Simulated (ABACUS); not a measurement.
# MgO2: 7 runs along one coordinate

System: MgO2 (Pa-3, 12 atoms in the cell).
Method: Kohn-Sham DFT of a periodic cell, PBE, PseudoDojo NC SR 0.4.1 PBE standard, no spin polarisation (ABACUS 3.10.1).

The 7 runs differ only in the geometry, by an even scaling of the cell at fixed fractional positions. The structure derives from a Materials Project entry.

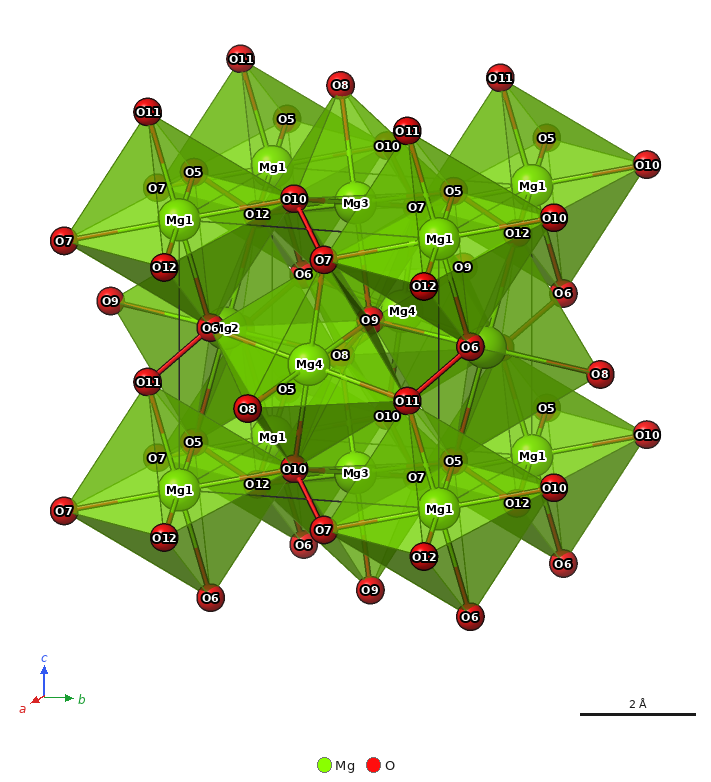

Figure 1. The structure of run 4 (polyhedral view of the cell of the calculation, seen slightly off an axis; polyhedra are completed across the faces of the cell; atoms are numbered from 1 in the order of the input).

### The input of run 4
```
INPUT_PARAMETERS
suffix              MgO2
calculation         scf
basis_type          pw
pseudo_dir          ./
symmetry            1
dft_functional      pbe
ecutwfc             84
pseudo_rcut         10
nspin               1
nbands              53
ks_solver           dav
smearing_method     fd
smearing_sigma      0.00367493
scf_thr             1e-08
scf_nmax            100
mixing_type         broyden
mixing_beta         0.7
cal_force           1
cal_stress          1
kpar                4
```

### File STRU of run 4
```
ATOMIC_SPECIES
Mg 24.3050 Mg.upf
O 15.9990 O.upf

LATTICE_CONSTANT
1.8897261246

LATTICE_VECTORS
4.8286124700 0.0000000000 0.0000000000
0.0000000000 4.8286124700 0.0000000000
0.0000000000 0.0000000000 4.8286124700

ATOMIC_POSITIONS
Direct

Mg
0.0
4
0.0000000000 0.0000000000 0.0000000000 1 1 1
0.5000000000 0.0000000000 0.5000000000 1 1 1
0.5000000000 0.5000000000 0.0000000000 1 1 1
0.0000000000 0.5000000000 0.5000000000 1 1 1

O
0.0
8
0.5894244400 0.9105755600 0.0894244400 1 1 1
0.9105755600 0.0894244400 0.5894244400 1 1 1
0.0894244400 0.5894244400 0.9105755600 1 1 1
0.4105755600 0.4105755600 0.4105755600 1 1 1
0.5894244400 0.5894244400 0.5894244400 1 1 1
0.9105755600 0.4105755600 0.0894244400 1 1 1
0.0894244400 0.9105755600 0.4105755600 1 1 1
0.4105755600 0.0894244400 0.9105755600 1 1 1
```

### File KPT of run 4
```
K_POINTS
0
Gamma
6 6 6 0 0 0
```

Command:
```bash
OMP_NUM_THREADS=1 mpirun -np 4 abacus > log
```

Lattice vectors (Å) and fractional positions of run 4:
```
   4.828612    0.000000    0.000000
   0.000000    4.828612    0.000000
   0.000000    0.000000    4.828612
Mg  0.000000  0.000000  0.000000
Mg  0.500000  0.000000  0.500000
Mg  0.500000  0.500000  0.000000
Mg  0.000000  0.500000  0.500000
O   0.589424  0.910576  0.089424
O   0.910576  0.089424  0.589424
O   0.089424  0.589424  0.910576
O   0.410576  0.410576  0.410576
O   0.589424  0.589424  0.589424
O   0.910576  0.410576  0.089424
O   0.089424  0.910576  0.410576
O   0.410576  0.089424  0.910576
```

Run 5 differs from it as follows:
```diff
-4.8286124700 0.0000000000 0.0000000000
-0.0000000000 4.8286124700 0.0000000000
-0.0000000000 0.0000000000 4.8286124700
+4.8605909680 0.0000000000 0.0000000000
+0.0000000000 4.8605909680 0.0000000000
+0.0000000000 0.0000000000 4.8605909680
```

### Results, with one run withheld

```csv
run,volume per atom (Å³),"free energy per atom, from the lowest run given (meV)",pressure (GPa),gap on the mesh (eV)
1,8.819,43.56,16.54,4.29
2,9.007,26.53,12.44,4.16
3,9.194,14.08,8.73,4.04
4,9.382,5.77,5.38,3.92
5,9.569,?,?,?
6,9.757,0.00,−0.41,3.70
7,9.945,1.98,−2.90,3.60
```

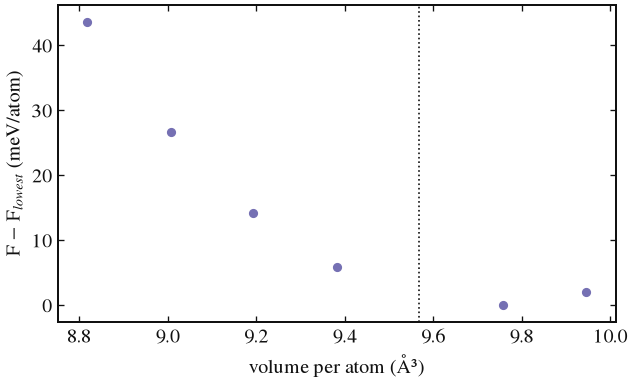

Figure 2. Free energy per atom of the runs given; the dotted line marks run 5.

Fit the runs given and predict run 5.

A cubic polynomial in V^(−2/3) (the Birch–Murnaghan form), fitted to the 6 runs given, misses them by at most 0.02 meV per atom. With x = V^(−2/3) − 0.22553 Å⁻², it reads F = 7.4015 + 2420.5 x + 1.9692e+05 x² − 75579 x³ (meV per atom). At run 5 it gives 1.18 meV per atom, and the run itself gives 1.19. The slope of the fit gives a pressure −dF/dV of 2.41 GPa there, and the run prints 2.34 GPa. The two needn't agree exactly: the fit is approximate, and the printed stress carries an error of its own. The fit has its minimum at 9.730 Å³ per atom, where V d²F/dV² gives 140 GPa. Cell shape and fractional positions are held, so this is the stiffness under even scaling; the relaxed bulk modulus wasn't computed. The gap on the mesh goes, without turning, from 4.29 eV in run 1 to 3.60 eV in run 7; run 5 has 3.81 eV. These are gaps of this functional on this mesh, which can miss the band edges; they aren't the measured gap.

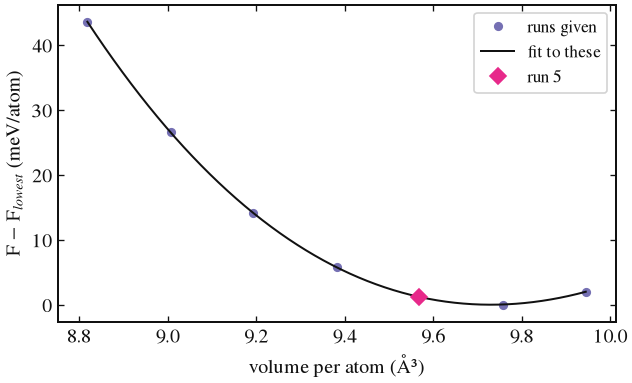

Figure 3. The fit and the withheld run.

### Some lines of the output (run 5)
```
[...]
                             Volume (A^3) = 114.833
 E_Fermi        0.5678608172         7.7261427842
 E_Fermi        0.6960306030         9.4699821826
 E_Fermi        0.5938894780         8.0802808825
 E_Fermi        0.6006252313         8.1719255086
 E_Fermi        0.6018795138         8.1889908967
 E_Fermi        0.6024196865         8.1963403243
 E_Fermi        0.6024741795         8.1970817397
 E_KS(sigma->0) -739.9643525189      -10067.7315111373
 E_Fermi        0.6024925029         8.1973310418
 final etot is -10067.731511 eV
 EFERMI = 8.1973310418 eV
 TOTAL-PRESSURE: 23.408638 KBAR
 !FINAL_ETOT_IS -10067.7315111372863612 eV
```

Time and hardware: 7 timed runs behind this (PBE equation of state; inputs of 12 atoms) took 50 to 57 s of wall time each (median 52 s), on 4 MPI ranks of Intel Xeon Platinum 8488C (Sapphire Rapids). The hosts were shared, so the times are rough.
